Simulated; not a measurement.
System: KBr.

```yaml
crystal:
  lattice:
    - [0.00000, 3.23077, -3.23077]
    - [0.00000, 3.35423, 3.35423]
    - [6.58500, 0.00000, 0.00000]
  atoms:
    - { symbol: K, position: [0.00000, 0.00000, 0.00000] }
    - { symbol: K, position: [0.50000, 0.50000, 0.50000] }
    - { symbol: Br, position: [0.00000, 0.00000, 0.50000] }
    - { symbol: Br, position: [0.50000, 0.50000, 0.00000] }
```

Space group Immm; changed on purpose from its base cell (strain +0.0375 x Voigt [0, 0, 0, 1, 0, 0], atoms carried along).

These are results of DFT PBE, scalar-relativistic, plane waves, PAW, not measurements.

**What will maps of the valence pseudo-density and electron localisation function show?**

K–Br (3.29 Å): the density is about 0.09 e/Å³ at the midpoint, with its minimum of 0.08 e/Å³ about 1.5 Å from K; the ELF is about 0.10 at the midpoint: a closed-shell, largely ionic contact.

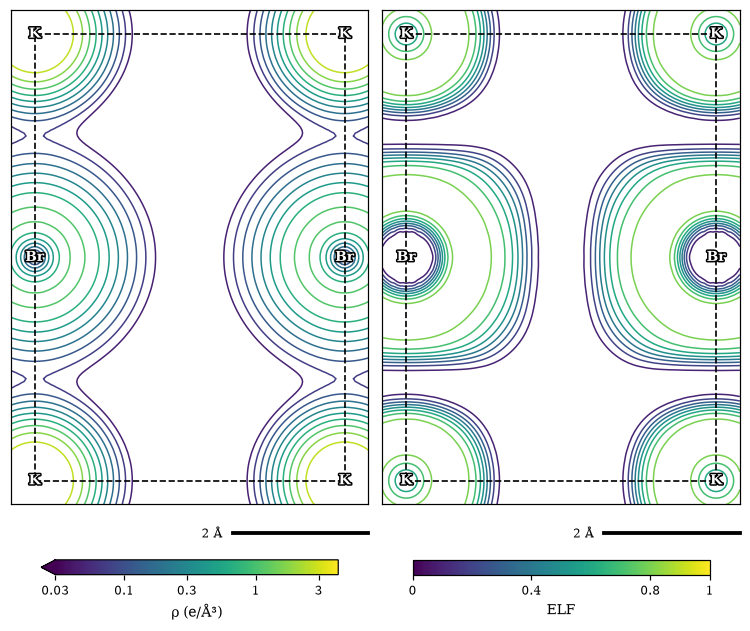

Computed valence pseudo-density and electron localisation function on the (010) plane of the conventional cell, in this order. 

Timing: the PBE single point behind this (2 atoms in its input) took 3 s on one thread of Arm Neoverse V2, with a peak memory of 0.33 GiB. Command: `dft run input.yaml --threads 1 --pin off --max-ram 2560MiB --backend cpu --events-out ev --progress --plain --runs-dir out`. The host was shared with other jobs. The program was a development build.
